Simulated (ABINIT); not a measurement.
# Ga: geometry relaxation (part 2 of 4)

Ga (Cmcm, 2 atoms in the cell); Kohn-Sham DFT of a periodic cell, r2SCAN, JTH PAW PBE v2.0, no spin polarisation (ABINIT 10.8.3); cutoff 544.23 eV, 8×8×7 k-mesh, fermi-dirac of 0.05 eV. The structure derives from an entry of the Crystallography Open Database.

Geometry of the input (Å; fractional positions):
```
1.4500  -4.0650  0.0000
1.4500  4.0650  0.0000
0.0000  0.0000  3.1700
Ga 0.1330  0.8670  0.7500
Ga 0.8670  0.1330  0.2500
```

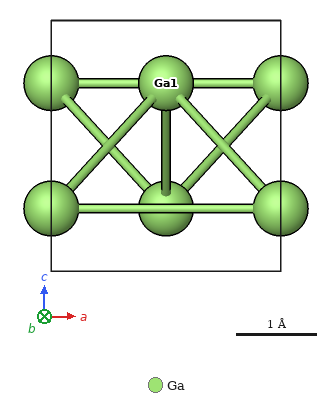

Figure 1. The starting structure (ball-and-stick view of the cell 2 times as large as that of the calculation, set on its symmetry axes, along the b axis; atoms are numbered from 1 in the order of the input).

**Log, continued**
```
---SELF-CONSISTENT-FIELD CONVERGENCE--------------------------------------------

--- !BeginCycle
iteration_state: {dtset: 1, itime: 3, icycle: 1, }
solver: {iscf: 17, nstep: 100, nline: 4, wfoptalg: 10, }
tolerances: {tolvrs: 1.00E-07, }
...

     iter   Etot(hartree)      deltaE(h)  residm     nres2
 ETOT  1  -144.35557596905    -1.444E+02 2.069E+01 1.431E+01
 ETOT  2  -144.33361658710     2.196E-02 3.074E-02 6.423E-01
 ETOT  3  -144.33377291628    -1.563E-04 1.676E-03 3.039E-01
 ETOT  4  -144.33403182588    -2.589E-04 1.025E-03 1.922E-02
 ETOT  5  -144.33410307171    -7.125E-05 1.237E-04 2.614E-03
 ETOT  6  -144.33410901461    -5.943E-06 3.197E-04 9.286E-05
 ETOT  7  -144.33410921613    -2.015E-07 1.527E-05 2.981E-06
 ETOT  8  -144.33410921667    -5.408E-10 5.537E-05 9.421E-08

 At SCF step    8       nres2   =  9.42E-08 < tolvrs=  1.00E-07 =>converged.

Result for kinetic energy density :

--------------------------------------------------------------------------------
 Total kinetic energy density [Ha/Bohr^3]
)     Maximum=    3.1846E-01  at reduced coord.    0.2593    0.9259    0.7500
)     Minimum=    3.8386E-03  at reduced coord.    0.5556    0.4259    0.2500
   Integrated=    9.7349E+00
--------------------------------------------------------------------------------

 Cartesian components of stress tensor (hartree/bohr^3)
  sigma(1 1)= -3.31233540E-05  sigma(3 2)=  0.00000000E+00
  sigma(2 2)= -3.38225299E-05  sigma(3 1)=  0.00000000E+00
  sigma(3 3)=  4.01000264E-06  sigma(2 1)=  0.00000000E+00

--- !ResultsGS
iteration_state: {dtset: 1, itime: 3, icycle: 1, }
comment   : Summary of ground state results
lattice_vectors:
- [  2.6958975,  -7.6599113,   0.0000000, ]
- [  2.6958975,   7.6599113,   0.0000000, ]
- [  0.0000000,   0.0000000,   5.8853709, ]
lattice_lengths: [   8.12047,    8.12047,    5.88537, ]
lattice_angles: [ 90.000,  90.000, 141.221, ] # degrees, (23, 13, 12)
lattice_volume:   2.4306977E+02
convergence: {deltae: -5.408E-10, res2:  9.421E-08, residm:  5.537E-05, diffor: null, }
etotal    :  -1.44334109E+02
entropy   :   0.00000000E+00
fermie    :   2.24821131E-01
cartesian_stress_tensor: # hartree/bohr^3
- [ -3.31233540E-05,   0.00000000E+00,   0.00000000E+00, ]
- [  0.00000000E+00,  -3.38225299E-05,   0.00000000E+00, ]
- [  0.00000000E+00,   0.00000000E+00,   4.01000264E-06, ]
pressure_GPa:   6.1721E-01
xred      :
- [  1.3582E-01,   8.6418E-01,   7.5000E-01, Ga]
- [  8.6418E-01,   1.3582E-01,   2.5000E-01, Ga]
cartesian_forces: # hartree/bohr
- [  1.40675443E-21,  -3.92377254E-05,  -0.00000000E+00, ]
- [ -1.40675443E-21,   3.92377254E-05,  -0.00000000E+00, ]
force_length_stats: {min:   3.92377254E-05, max:   3.92377254E-05, mean:   3.92377254E-05, }
...

 Integrated electronic density in atomic spheres:
 ------------------------------------------------
 Atom  Sphere_radius  Integrated_density
    1        2.10359         11.01421345
    2        2.10359         11.01421345

---OUTPUT-----------------------------------------------------------------------

 Cartesian coordinates (xcart) [bohr]
  2.69589750964209E+00  5.57914987160464E+00  4.41402813771011E+00
  2.69589750964209E+00 -5.57914987160464E+00  1.47134271257004E+00
 Reduced coordinates (xred)
  1.35821511698985E-01  8.64178488301015E-01  7.50000000000000E-01
  8.64178488301015E-01  1.35821511698985E-01  2.50000000000000E-01
 Cartesian forces (fcart) [Ha/bohr]; max,rms= 3.92377E-05 2.26539E-05 (free atoms)
  1.40675442886873E-21 -3.92377254118317E-05 -0.00000000000000E+00
 -1.40675442886873E-21  3.92377254118317E-05 -0.00000000000000E+00
 Gradient of E wrt nuclear positions in reduced coordinates (gred)
 -3.00557498212983E-04  3.00557498212983E-04 -0.00000000000000E+00
  3.00557498212983E-04 -3.00557498212983E-04 -0.00000000000000E+00
 Scale of Primitive Cell (acell) [bohr]
  8.12047444830675E+00  8.12047444830675E+00  5.88537085028014E+00
 Real space primitive translations (rprimd) [bohr]
  2.69589750964209E+00 -7.65991134955937E+00  0.00000000000000E+00
  2.69589750964209E+00  7.65991134955937E+00  0.00000000000000E+00
  0.00000000000000E+00  0.00000000000000E+00  5.88537085028014E+00
 Unitary Cell Volume (ucvol) [Bohr^3]=  2.43069770277794E+02
 Angles (23,13,12)= [degrees]
  9.00000000000000E+01  9.00000000000000E+01  1.41221071329649E+02
 Lengths [Bohr]
  8.12047444830675E+00  8.12047444830675E+00  5.88537085028014E+00
 Stress tensor in cartesian coordinates (strten) [Ha/bohr^3]
 -3.31233539766738E-05  0.00000000000000E+00  0.00000000000000E+00
  0.00000000000000E+00 -3.38225298834212E-05  0.00000000000000E+00
  0.00000000000000E+00  0.00000000000000E+00  4.01000264291934E-06
 Total energy (etotal) [Ha]= -1.44334109216670E+02

 Difference of energy with previous step (new-old):
           Absolute (Ha)=-3.54705E-04
           Relative     =-2.45753E-06

--- Iteration: ( 4/60) Internal Cycle: (1/1)
--------------------------------------------------------------------------------

---SELF-CONSISTENT-FIELD CONVERGENCE--------------------------------------------

--- !BeginCycle
iteration_state: {dtset: 1, itime: 4, icycle: 1, }
solver: {iscf: 17, nstep: 100, nline: 4, wfoptalg: 10, }
tolerances: {tolvrs: 1.00E-07, }
...

     iter   Etot(hartree)      deltaE(h)  residm     nres2
 ETOT  1  -144.33436519408    -1.443E+02 1.170E-05 1.831E-01
 ETOT  2  -144.33412642815     2.388E-04 1.052E-05 1.539E-02
 ETOT  3  -144.33412029772     6.130E-06 1.291E-05 4.829E-03
 ETOT  4  -144.33412513026    -4.833E-06 3.997E-06 4.126E-04
 ETOT  5  -144.33412642878    -1.299E-06 5.373E-07 2.730E-05
 ETOT  6  -144.33412652688    -9.810E-08 8.675E-07 8.457E-07
 ETOT  7  -144.33412652686     2.956E-11 2.411E-07 3.040E-08

 At SCF step    7       nres2   =  3.04E-08 < tolvrs=  1.00E-07 =>converged.

Result for kinetic energy density :

--------------------------------------------------------------------------------
 Total kinetic energy density [Ha/Bohr^3]
)     Maximum=    3.1840E-01  at reduced coord.    0.2593    0.9259    0.7500
)     Minimum=    3.7981E-03  at reduced coord.    0.5556    0.4259    0.2500
   Integrated=    9.7305E+00
--------------------------------------------------------------------------------

 Cartesian components of stress tensor (hartree/bohr^3)
  sigma(1 1)= -2.12204619E-05  sigma(3 2)=  0.00000000E+00
  sigma(2 2)= -2.37697935E-05  sigma(3 1)=  0.00000000E+00
  sigma(3 3)=  1.25162798E-05  sigma(2 1)=  0.00000000E+00

--- !ResultsGS
iteration_state: {dtset: 1, itime: 4, icycle: 1, }
comment   : Summary of ground state results
lattice_vectors:
- [  2.7019149,  -7.6682493,   0.0000000, ]
- [  2.7019149,   7.6682493,   0.0000000, ]
- [  0.0000000,   0.0000000,   5.8938136, ]
lattice_lengths: [   8.13034,    8.13034,    5.89381, ]
lattice_angles: [ 90.000,  90.000, 141.180, ] # degrees, (23, 13, 12)
lattice_volume:   2.4422734E+02
convergence: {deltae:  2.956E-11, res2:  3.040E-08, residm:  2.411E-07, diffor: null, }
etotal    :  -1.44334127E+02
entropy   :   0.00000000E+00
fermie    :   2.23062885E-01
cartesian_stress_tensor: # hartree/bohr^3
- [ -2.12204619E-05,   0.00000000E+00,   0.00000000E+00, ]
- [  0.00000000E+00,  -2.37697935E-05,   0.00000000E+00, ]
- [  0.00000000E+00,   0.00000000E+00,   1.25162798E-05, ]
pressure_GPa:   3.1847E-01
xred      :
- [  1.3558E-01,   8.6442E-01,   7.5000E-01, Ga]
- [  8.6442E-01,   1.3558E-01,   2.5000E-01, Ga]
cartesian_forces: # hartree/bohr
- [  1.11688771E-20,  -5.90154414E-04,  -2.74115748E-28, ]
- [ -1.11688771E-20,   5.90154414E-04,   2.74115748E-28, ]
force_length_stats: {min:   5.90154414E-04, max:   5.90154414E-04, mean:   5.90154414E-04, }
...

 Integrated electronic density in atomic spheres:
 ------------------------------------------------
 Atom  Sphere_radius  Integrated_density
    1        2.10359         11.01296942
    2        2.10359         11.01296942

---OUTPUT-----------------------------------------------------------------------

 Cartesian coordinates (xcart) [bohr]
  2.70191486430938E+00  5.58890089565856E+00  4.42036022654254E+00
  2.70191486430938E+00 -5.58890089565856E+00  1.47345340884751E+00
 Reduced coordinates (xred)
  1.35581692613878E-01  8.64418307386122E-01  7.50000000000000E-01
  8.64418307386122E-01  1.35581692613878E-01  2.50000000000000E-01
 Cartesian forces (fcart) [Ha/bohr]; max,rms= 5.90154E-04 3.40726E-04 (free atoms)
  1.11688770618382E-20 -5.90154413721903E-04 -2.74115748111149E-28
 -1.11688770618382E-20  5.90154413721903E-04  2.74115748111149E-28
 Gradient of E wrt nuclear positions in reduced coordinates (gred)
 -4.52545119794495E-03  4.52545119794495E-03  1.61558713389263E-27
  4.52545119794495E-03 -4.52545119794495E-03 -1.61558713389263E-27
 Scale of Primitive Cell (acell) [bohr]
  8.13033775370685E+00  8.13033775370685E+00  5.89381363539005E+00
 Real space primitive translations (rprimd) [bohr]
  2.70191486430938E+00 -7.66824934749614E+00  0.00000000000000E+00
  2.70191486430938E+00  7.66824934749614E+00  0.00000000000000E+00
  0.00000000000000E+00  0.00000000000000E+00  5.89381363539005E+00
 Unitary Cell Volume (ucvol) [Bohr^3]=  2.44227341320337E+02
 Angles (23,13,12)= [degrees]
  9.00000000000000E+01  9.00000000000000E+01  1.41180085617236E+02
 Lengths [Bohr]
  8.13033775370685E+00  8.13033775370685E+00  5.89381363539005E+00
 Stress tensor in cartesian coordinates (strten) [Ha/bohr^3]
 -2.12204618771708E-05  0.00000000000000E+00  0.00000000000000E+00
  0.00000000000000E+00 -2.37697935433386E-05  0.00000000000000E+00
  0.00000000000000E+00  0.00000000000000E+00  1.25162797737152E-05
 Total energy (etotal) [Ha]= -1.44334126526855E+02

 Difference of energy with previous step (new-old):
           Absolute (Ha)=-1.73102E-05
           Relative     =-1.19931E-07

--- Iteration: ( 5/60) Internal Cycle: (1/1)
--------------------------------------------------------------------------------

---SELF-CONSISTENT-FIELD CONVERGENCE--------------------------------------------

--- !BeginCycle
iteration_state: {dtset: 1, itime: 5, icycle: 1, }
solver: {iscf: 17, nstep: 100, nline: 4, wfoptalg: 10, }
tolerances: {tolvrs: 1.00E-07, }
...

     iter   Etot(hartree)      deltaE(h)  residm     nres2
 ETOT  1  -144.33427366210    -1.443E+02 2.613E-05 1.114E-01
 ETOT  2  -144.33414152720     1.321E-04 3.009E-06 8.586E-03
 ETOT  3  -144.33413897714     2.550E-06 7.689E-06 2.879E-03
 ETOT  4  -144.33414159742    -2.620E-06 1.764E-06 1.970E-04
 ETOT  5  -144.33414227535    -6.779E-07 6.822E-07 1.519E-05
 ETOT  6  -144.33414233099    -5.565E-08 4.397E-08 6.950E-07
 ETOT  7  -144.33414233244    -1.448E-09 4.111E-05 1.629E-08

 At SCF step    7       nres2   =  1.63E-08 < tolvrs=  1.00E-07 =>converged.

Result for kinetic energy density :

--------------------------------------------------------------------------------
 Total kinetic energy density [Ha/Bohr^3]
)     Maximum=    3.1834E-01  at reduced coord.    0.2593    0.9259    0.7500
)     Minimum=    3.7636E-03  at reduced coord.    0.5556    0.4259    0.2500
   Integrated=    9.7275E+00
--------------------------------------------------------------------------------

 Cartesian components of stress tensor (hartree/bohr^3)
  sigma(1 1)= -1.26947348E-05  sigma(3 2)=  0.00000000E+00
  sigma(2 2)= -1.44936123E-05  sigma(3 1)=  0.00000000E+00
  sigma(3 3)=  1.66383274E-05  sigma(2 1)=  0.00000000E+00

--- !ResultsGS
iteration_state: {dtset: 1, itime: 5, icycle: 1, }
comment   : Summary of ground state results
lattice_vectors:
- [  2.7069414,  -7.6808103,   0.0000000, ]
- [  2.7069414,   7.6808103,   0.0000000, ]
- [  0.0000000,   0.0000000,   5.8927755, ]
lattice_lengths: [   8.14386,    8.14386,    5.89278, ]
lattice_angles: [ 90.000,  90.000, 141.172, ] # degrees, (23, 13, 12)
lattice_volume:   2.4503932E+02
convergence: {deltae: -1.448E-09, res2:  1.629E-08, residm:  4.111E-05, diffor: null, }
etotal    :  -1.44334142E+02
entropy   :   0.00000000E+00
fermie    :   2.21783064E-01
cartesian_stress_tensor: # hartree/bohr^3
- [ -1.26947348E-05,   0.00000000E+00,   0.00000000E+00, ]
- [  0.00000000E+00,  -1.44936123E-05,   0.00000000E+00, ]
- [  0.00000000E+00,   0.00000000E+00,   1.66383274E-05, ]
pressure_GPa:   1.0346E-01
xred      :
- [  1.3557E-01,   8.6443E-01,   7.5000E-01, Ga]
- [  8.6443E-01,   1.3557E-01,   2.5000E-01, Ga]
cartesian_forces: # hartree/bohr
- [  3.08794628E-22,  -7.15068560E-04,  -1.37082019E-28, ]
- [ -3.08794628E-22,   7.15068560E-04,   1.37082019E-28, ]
force_length_stats: {min:   7.15068560E-04, max:   7.15068560E-04, mean:   7.15068560E-04, }
...

 Integrated electronic density in atomic spheres:
 ------------------------------------------------
 Atom  Sphere_radius  Integrated_density
    1        2.10359         11.01111266
    2        2.10359         11.01111266

---OUTPUT-----------------------------------------------------------------------

 Cartesian coordinates (xcart) [bohr]
  2.70694137168601E+00  5.59822021167065E+00  4.41958165647766E+00
  2.70694137168601E+00 -5.59822021167065E+00  1.47319388549255E+00
 Reduced coordinates (xred)
  1.35570988879833E-01  8.64429011120167E-01  7.50000000000000E-01
  8.64429011120166E-01  1.35570988879833E-01  2.50000000000000E-01
 Cartesian forces (fcart) [Ha/bohr]; max,rms= 7.15069E-04 4.12845E-04 (free atoms)
  3.08794628400445E-22 -7.15068560109960E-04 -1.37082018684227E-28
 -3.08794628400445E-22  7.15068560109960E-04  1.37082018684227E-28
 Gradient of E wrt nuclear positions in reduced coordinates (gred)
 -5.49230596877183E-03  5.49230596877183E-03  8.07793566946316E-28
  5.49230596877183E-03 -5.49230596877183E-03 -8.07793566946316E-28
 Scale of Primitive Cell (acell) [bohr]
  8.14385526678123E+00  8.14385526678123E+00  5.89277554197021E+00
 Real space primitive translations (rprimd) [bohr]
  2.70694137168601E+00 -7.68081030989146E+00  0.00000000000000E+00
  2.70694137168601E+00  7.68081030989146E+00  0.00000000000000E+00
  0.00000000000000E+00  0.00000000000000E+00  5.89277554197021E+00
 Unitary Cell Volume (ucvol) [Bohr^3]=  2.45039323027398E+02
 Angles (23,13,12)= [degrees]
  9.00000000000000E+01  9.00000000000000E+01  1.41172114396926E+02
 Lengths [Bohr]
  8.14385526678123E+00  8.14385526678123E+00  5.89277554197021E+00
 Stress tensor in cartesian coordinates (strten) [Ha/bohr^3]
 -1.26947348321818E-05  0.00000000000000E+00  0.00000000000000E+00
  0.00000000000000E+00 -1.44936122585711E-05  0.00000000000000E+00
  0.00000000000000E+00  0.00000000000000E+00  1.66383273761637E-05
 Total energy (etotal) [Ha]= -1.44334142332442E+02

 Difference of energy with previous step (new-old):
           Absolute (Ha)=-1.58056E-05
           Relative     =-1.09507E-07

--- Iteration: ( 6/60) Internal Cycle: (1/1)
--------------------------------------------------------------------------------

---SELF-CONSISTENT-FIELD CONVERGENCE--------------------------------------------

--- !BeginCycle
iteration_state: {dtset: 1, itime: 6, icycle: 1, }
solver: {iscf: 17, nstep: 100, nline: 4, wfoptalg: 10, }
tolerances: {tolvrs: 1.00E-07, }
...

     iter   Etot(hartree)      deltaE(h)  residm     nres2
 ETOT  1  -144.33412052510    -1.443E+02 4.065E-01 3.282E-01
 ETOT  2  -144.33412357911    -3.054E-06 3.364E-03 4.094E-02
 ETOT  3  -144.33416752271    -4.394E-05 1.242E-04 7.357E-03
 ETOT  4  -144.33416728753     2.352E-07 2.612E-05 3.855E-04
 ETOT  5  -144.33416846778    -1.180E-06 2.176E-06 3.387E-05
 ETOT  6  -144.33416862138    -1.536E-07 1.178E-07 2.410E-06
 ETOT  7  -144.33416863166    -1.028E-08 4.394E-07 9.774E-08

 At SCF step    7       nres2   =  9.77E-08 < tolvrs=  1.00E-07 =>converged.

Result for kinetic energy density :

--------------------------------------------------------------------------------
 Total kinetic energy density [Ha/Bohr^3]
)     Maximum=    3.1828E-01  at reduced coord.    0.2593    0.9259    0.7500
)     Minimum=    3.7047E-03  at reduced coord.    0.5556    0.4259    0.2500
   Integrated=    9.7231E+00
--------------------------------------------------------------------------------

 Cartesian components of stress tensor (hartree/bohr^3)
  sigma(1 1)=  1.58885278E-06  sigma(3 2)=  0.00000000E+00
  sigma(2 2)=  1.77859616E-06  sigma(3 1)=  0.00000000E+00
  sigma(3 3)=  1.59495471E-05  sigma(2 1)=  0.00000000E+00
```

Command: `mpirun --bind-to none -np 4 abinit run.abi > log 2>&1`.
